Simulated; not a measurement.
**NbN: band-structure calculation (part 1 of 2)**

- system: NbN (2 atoms in the cell)
- method: DFT, LDA, PAW with the program's default frozen-core files, scalar-relativistic, no spin polarisation

The structure derives from an entry of the Crystallography Open Database. It belongs to a series of runs on one base structure; here: PAW files in place of LAPW.

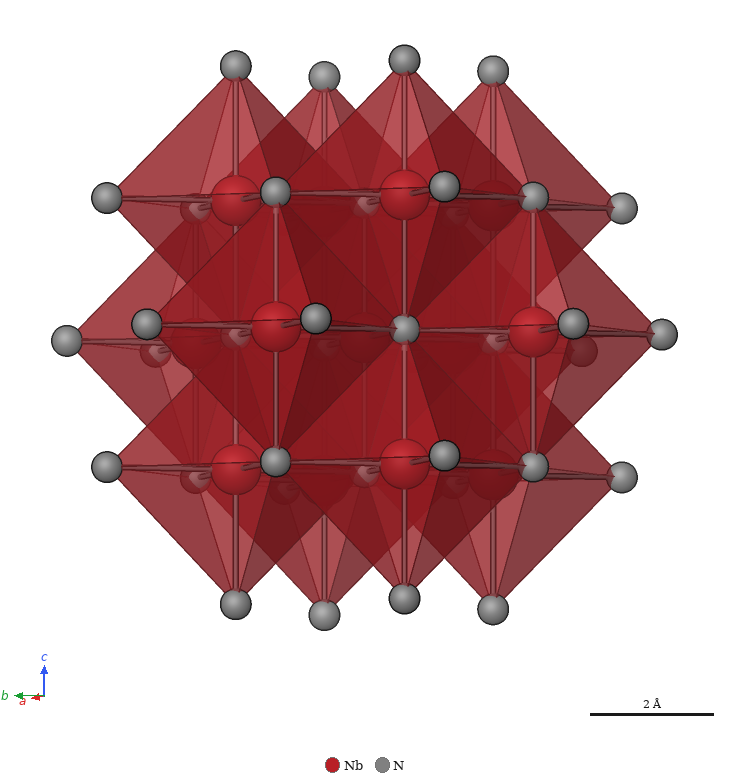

Fig. 1: The structure as given in the input (polyhedral view of the cell 4 times as large as that of the calculation, set on its symmetry axes, seen at an oblique angle; polyhedra are completed across the faces of the cell).

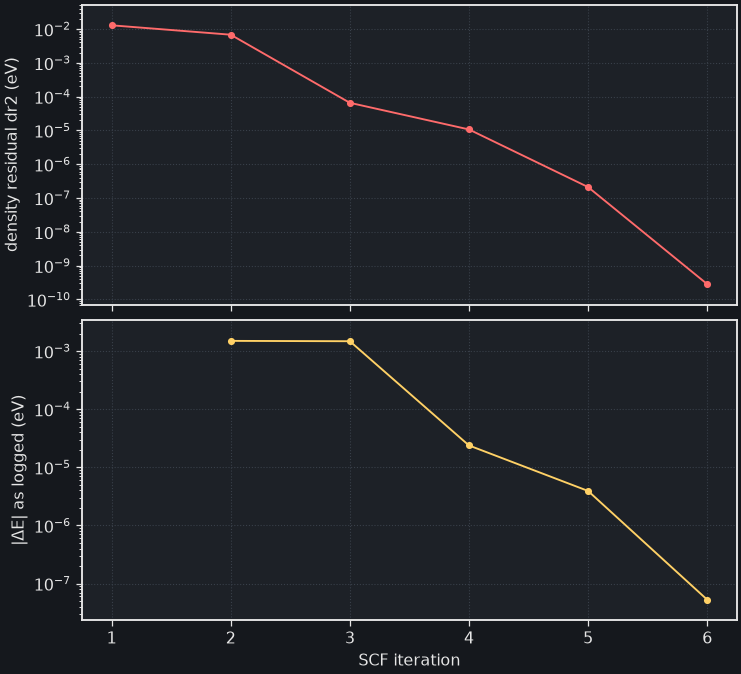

Fig. 2: Convergence of the self-consistent field: density residual dr2 and size of the energy change against the SCF iteration. The residual falls at every step.

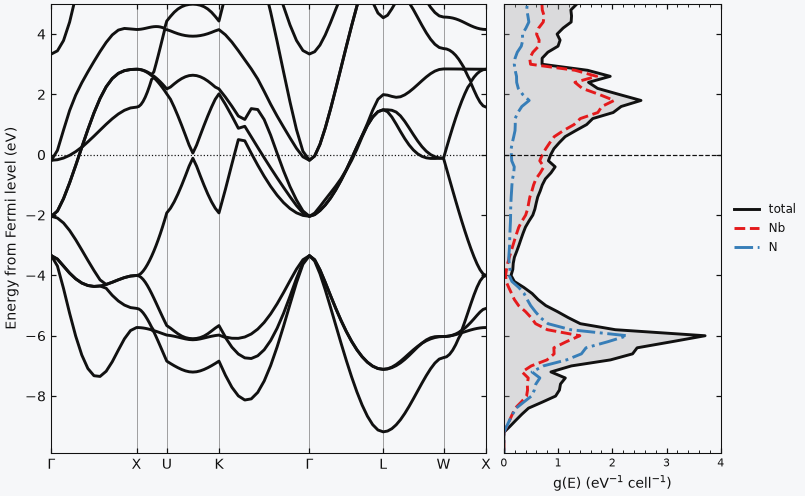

Fig. 3: Band structure along Γ–X–U–K–Γ–L–W–X and density of states (projected on Löwdin-orthogonalised atomic shells), with energies from the Fermi level. Bands cross the Fermi level: a metal at this level of theory.

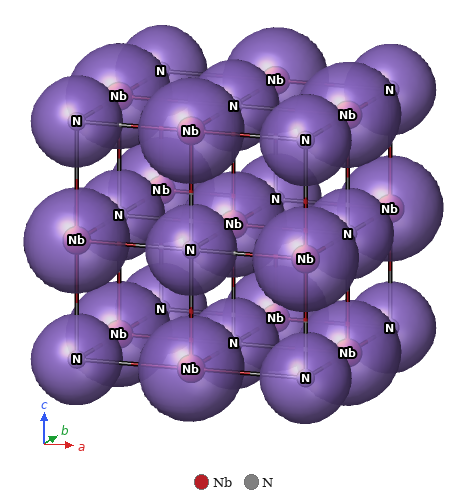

Fig. 4: Isosurface of the valence electron density at 0.8 e/Å³ (purple), seen slightly off an axis. Sticks mark near contacts. The outline is the cell set on symmetry axes. At this value the density breaks into separate islands; it holds about 70 % of the electrons treated as valence (semicore included). It is pinched off along the Nb–N (2.19 Å) contacts. On the grid the lowest density along these lines, outside the cores, is 0.55 e/Å³ (Nb–N, 2.19 Å). The fields are those of the smooth PAW valence density.

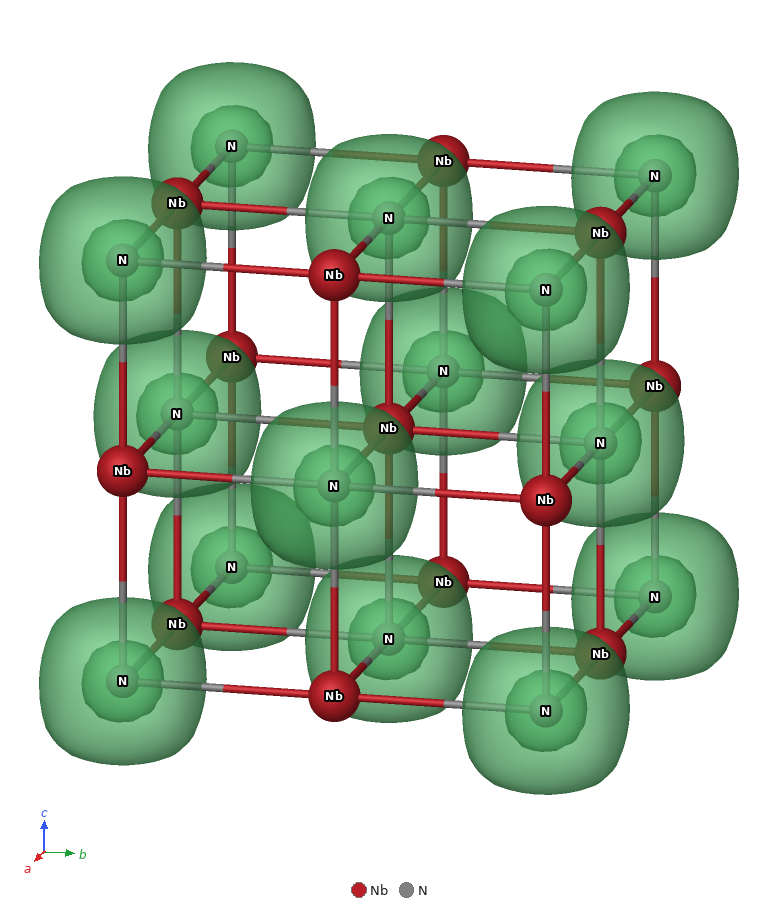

Fig. 5: Isosurface of the electron localisation function at 0.65 (green), seen slightly off an axis. Core shells and regions of very low density are left out. Sticks mark near contacts. The outline is the cell set on symmetry axes. Profiles from the grid: Nb–N (2.19 Å): the ELF peaks at about 0.80 in the valence shell of N, 0.6 Å from its nucleus, and drops to about 0.15 between the two atoms; a polar contact without a shared pair, in a metal.

The input that produced these results follows, with the program's output.

**Input**
```yaml
crystal:
  lattice:
    - [0.0, 2.1945, 2.1945]
    - [2.1945, 0.0, 2.1945]
    - [2.1945, 2.1945, 0.0]
  atoms:
    - { symbol: Nb, position: [0.5, 0.5, 0.5] }
    - { symbol: "N", position: [0.0, 0.0, 0.0] }
kpoints:
  mp_grid: { grid: [13, 13, 13] }
  band_path:
    path:
      - [0.0, 0.0, 0.0]
      - [0.5, 0.0, 0.5]
      - [0.625, 0.25, 0.625]
      - [0.375, 0.375, 0.75]
      - [0.0, 0.0, 0.0]
      - [0.5, 0.5, 0.5]
      - [0.5, 0.25, 0.75]
      - [0.5, 0.0, 0.5]
    npoints: 14
scf:
  occupations: { method: fermi_dirac, width: 0.08 }
hamiltonian:
  xc: lda
  pseudopotentials: { kind: paw }
output:
  forces: true
  stress: true
  eigenvalues: true
  efg: { contact_densities: true }
  populations: true
  bader: true
  dos: { projected: true, de: 0.2, e_range: [-14, 8] }
  write_density: true
  write_potential: true
  elf: true
  volumetric_format: npy
```

Launch command:
```bash
dft run input.yaml --threads 1 --pin off --max-ram 3072MiB --backend cpu --events-out ev --progress --plain --runs-dir out
```

**Output**
```
Nb: output.efg is read without spin–orbit coupling, which moves field gradients at and beside such atoms by some per cent and up to a factor of two; PAW files take it under magnetization.noncollinear and magnetization.spin_orbit
Engine: dft, aarch64-unknown-linux-gnu
Pseudopotentials: kind: paw
Pseudopotential: Nb, paw, valence charge 13, recommended cutoff 420 eV (normal), Nb.paw
Pseudopotential: N, paw, valence charge 5, recommended cutoff 420 eV (normal), N.paw
Functional definition: SPW92
  exchange = slater_x
  correlation = pw_c
Crystal: 2 atoms, lattice volume = 21.137 Å³
Basis set: ecut = 420 eV, 411 PW (Γ)
Bands: 13, of which v1, the nominal top of the filled ones, is band 9 counted from 1 (8 counted from 0)
Symmetry: 48 space group operations
Space group: Fm-3m (ITA 225), of the structure as read, at distance tolerance 2.8e-5 Å
k-points: 84 of 2197
Non-local potential: Nb, projectors of the file, l = 0: 3, l = 1: 2, l = 2: 2, l = 3: 1
Non-local potential: N, projectors of the file, l = 0: 2, l = 1: 2, l = 2: 1
PAW form: soft (Blöchl's): semilocal exchange-correlation on the pseudo side does not see the compensation charge
PAW frozen core: Nb, regenerated for the run's functional, and the local potential with it (the file was generated under x = pbe(κ = 0.804, μ = 0.2195149727645171), c = pbe(β = 0.06672455060314922))
PAW frozen core: N, regenerated for the run's functional, and the local potential with it (the file was generated under x = pbe(κ = 0.804, μ = 0.2195149727645171), c = pbe(β = 0.06672455060314922))
PAW one-centre angular grid: Nb, 590 points (default); XC on 64 Gauss nodes
PAW one-centre angular grid: N, 110 points (default); XC on 64 Gauss nodes
Initial density: superposition of atomic densities (neutral atoms: chi_scale 0, normalization atom), corrected by the library's trained network
Initial wavefunctions: pseudopotential atomic-orbital guess
Functional: x = slater, c = lda
SCF iter   1: F=—  HF=-4818.918689 eV  |F-HF|=—  |Δ(HF+E_count)|=         —  Δρ=8.95e-3  dr2=1.29e-2  ethr=1.77e-3  ⟨swp⟩=5.1  Hψ=12832  notcnv=0  defer=4
automatic band count: the SCF goes on with 17 bands, as 13 were too few: the levels above may hold too much charge
preconditioner: auto → none  [metal: Δε(μ)=0.031 eV  Ē_g=14.958 eV  σ=0.080 eV  W_gap=0.10  n_scr=8 (ndim 8)  ℏωp=25.5 eV  f_vac=0.000  D(μ)=0.80/eV (n_scr^D=8)  sad-step TF]
SCF iter   2: F=—  HF=-4818.917187 eV  |F-HF|=—  |Δ(HF+E_count)|=   1.50e-3  Δρ=5.95e-3  dr2=6.80e-3  ethr=7.15e-5  ⟨swp⟩=1.0  Hψ=2101  notcnv=0  defer=13
SCF iter   3: F=—  HF=-4818.915709 eV  |F-HF|=—  |Δ(HF+E_count)|=   1.48e-3  Δρ=9.26e-4  dr2=6.57e-5  ethr=3.78e-5  ⟨swp⟩=1.3  Hψ=1380  notcnv=0  defer=13
SCF iter   4: F=—  HF=-4818.915685 eV  |F-HF|=—  |Δ(HF+E_count)|=   2.38e-5  Δρ=2.20e-4  dr2=1.07e-5  ethr=3.65e-7  ⟨swp⟩=2.0  Hψ=2076  notcnv=0  defer=13
SCF iter   5: F=—  HF=-4818.915681 eV  |F-HF|=—  |Δ(HF+E_count)|=   3.92e-6  Δρ=3.98e-5  dr2=2.11e-7  ethr=5.96e-8  ⟨swp⟩=2.2  Hψ=1944  notcnv=0  defer=13
SCF iter   6: F=-4818.915681 eV  HF=-4818.915681 eV  |F-HF|=1.91e-10  |Δ(HF+E_count)|=   5.27e-8  Δρ=2.76e-6  dr2=2.84e-10  ethr=5.56e-10  ⟨swp⟩=9.9  Hψ=8283  notcnv=0
SCF 1 converged in 6 iterations: F = -4818.915681 eV  dr2 = 2.84e-10
  greatest PAW one-centre occupation: 0.997 electrons in one spin orbital (limit 2), on the Nb atom at site 0 (counted from 0), in its partial waves of l = 0
NSCF: frozen V_eff on 99 k-points
SCF converged after 6 iterations
Free energy (F): -4818.915681 eV
Harris-Foulkes:  -4818.915681 eV  (|F-HF|=1.91e-10)
Internal energy: -4818.898377 eV  (E = F + TS)
E sigma→0 (E₀):  -4818.907029 eV
Entropy (-TS):   -0.017304 eV (-8.652 meV/atom)
Fermi energy:    20.369023 eV
--- Per-component energies (eV) ---
  E_band       = -12.922853
  E_kinetic    = 528.757144
  E_local      = -725.842397  (includes V_loc(G=0)·N_el)
  E_nonlocal   = 169.624591
  E_hartree    = 217.745543
  E_xc         = -235.557963
  E_vxc        = -290.824281  (∫ρ·V_xc dr)
  E_paw        = -3082.642737  (= ΣΔE_a)
  E_vpaw       = -130.128932  (= ΣTr[D̂ρ^β])
  E_aug_tail   = 0.000095  (compensation charges beyond the density's cutoff)
  E_ewald      = -1691.488391
  E_core_change = 0.505738  (= ΣΔE_core)
  E_smearing   = -0.017304  (= −TS)
  E_closure    = 0.000000  (closes the sum)
  Σ components = -4818.915681   (vs F -4818.915681, Δ=0.00e0)
--- Forces (eV/Å), atoms counted from 1 ---
  atom   1  Nb     0.00000000     0.00000000     0.00000000
  atom   2  N     -0.00000000     0.00000000     0.00000000
  max |Σ_I F_I| component: 2.73e-29 eV/Å
--- Stress (GPa, compression-positive) ---
       -7.635984      -0.000000      -0.000000
        0.000000      -7.635984      -0.000000
        0.000000       0.000000      -7.635984
  P = ⅓ Tr σ = -7.6360 GPa (-76.360 kbar)
```

The run behind this (2 atoms in its input) took 22 s of wall time on one thread of Arm Neoverse N1, with a peak memory of 0.34 GiB. The host was shared with other jobs. The program was a development build.
